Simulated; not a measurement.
**VInO$_{4}$: density, localisation and related maps**

Input file:

```
crystal:
  lattice:
    - [2.8825, -4.271, 0.0]
    - [2.8825, 4.271, 0.0]
    - [0.0, 0.0, 6.592]
  atoms:
    - { symbol: V, position: [0.63742, 0.36258, 0.25] }
    - { symbol: V, position: [0.36258, 0.63742, 0.75] }
    - { symbol: In, position: [0.0, 0.0, 0.0] }
    - { symbol: In, position: [0.0, 0.0, 0.5] }
    - { symbol: O, position: [0.7497, 0.2503, 0.0434] }
    - { symbol: O, position: [0.2503, 0.7497, 0.5434] }
    - { symbol: O, position: [0.2503, 0.7497, 0.9566] }
    - { symbol: O, position: [0.7497, 0.2503, 0.4566] }
    - { symbol: O, position: [0.7806, 0.738, 0.25] }
    - { symbol: O, position: [0.2194, 0.262, 0.75] }
    - { symbol: O, position: [0.738, 0.7806, 0.75] }
    - { symbol: O, position: [0.262, 0.2194, 0.25] }
basis:
  ecutwfc: 500
kpoints:
  mp_grid: { grid: [6, 6, 4] }
hamiltonian:
  xc: r2scan
scf:
  occupations: { method: gaussian, width: 0.02 }
output:
  forces: true
  stress: true
  eigenvalues: true
  populations: true
  write_density: true
  write_potential: true
  elf: true
  volumetric_format: npy
```

Launched as:

```sh
dft run input.yaml --threads 2 --pin off --max-ram 3584MiB --backend cpu --events-out ev --progress --plain --runs-dir out
```

Below, planes, directions and counts refer to the conventional cell (a = 5.76 Å, b = 8.54 Å, c = 6.59 Å, α = 90.00°, β = 90.00°, γ = 90.00°).

Space group Cmcm; not relaxed (largest force 0.6 eV/Å); computed without spin polarisation.

Method: DFT r2SCAN, scalar-relativistic, plane waves, PAW.

In a PAW calculation such maps are meaningful between the atoms, not at the nuclei.

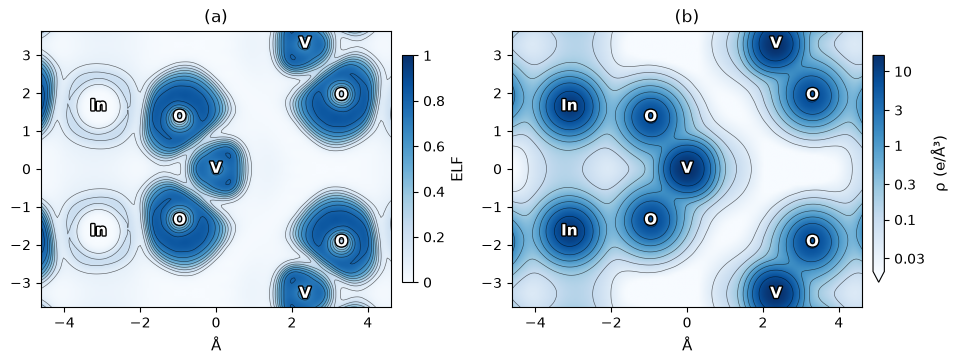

Figure 1. (a) electron localisation function; (b) valence electron density on the (100) plane of the conventional cell.

### What do the fields say about this system?

- The section cuts through V, In and O sites.
- V–O (1.67 Å): ρ at the midpoint is about 1.6 e/Å³; the ELF peaks at about 0.75 in the valence shell of O, 0.5 Å from its nucleus, and is about 0.30 at the midpoint.
- In–O (2.16 Å): the density is about 0.49 e/Å³ at the midpoint; the ELF peaks at about 0.85 in the valence shell of O, 0.6 Å from its nucleus, and is about 0.15 at the midpoint (no localised pair shows between them).
- Between the atoms the lowest density in this plane is 0.008 e/Å³.
- The features right at V lie inside the PAW spheres, where the map follows smoothed inner orbitals and isn't to be read closely.

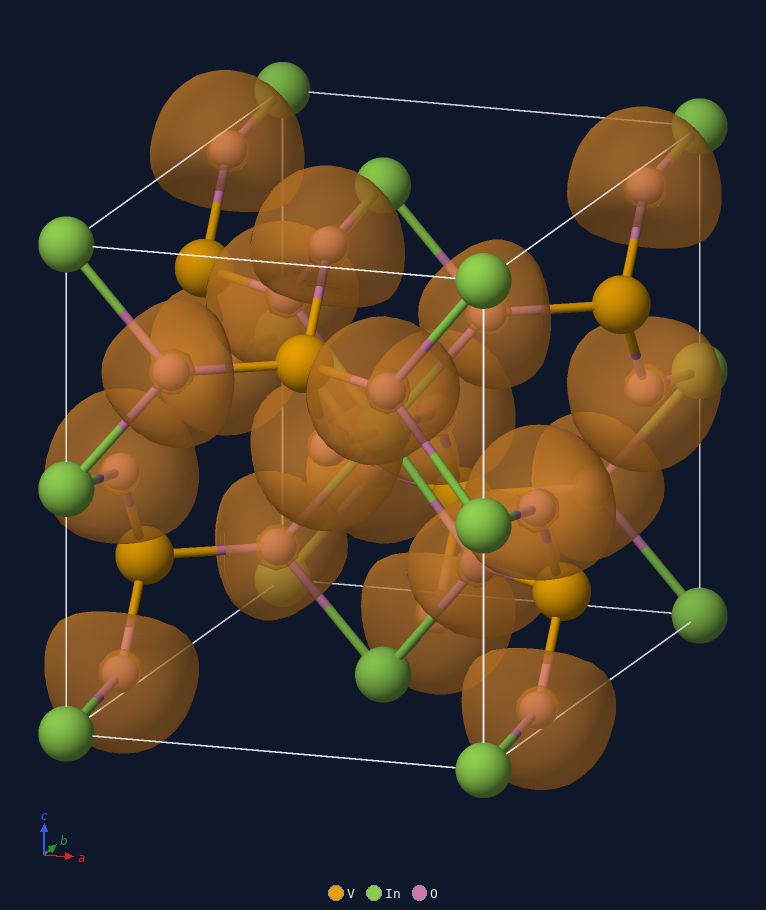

Figure 2. Isosurface of the electron localisation function at 0.6 (orange), seen slightly off an axis. Core shells and regions of very low density are left out. Sticks mark near contacts.

### Describe the localisation domains.

The ELF exceeds this value in 16 regions wrapped around O (the valence shell of each), counted in one cell of 24 atoms. Regions shared between cells count once.

### Does the calculation make it a metal, or give it a gap?

It is gapped, with a Kohn–Sham gap of 3.5 eV on the k-point mesh (the band edges may lie off the mesh, which would make the gap smaller).

Timing: the r2SCAN single point behind this (12 atoms in its input) took 41 s (wall time) on 2 threads of Arm Neoverse V1, with a peak memory of 0.96 GiB. The host was shared with other jobs. The program was a development build.
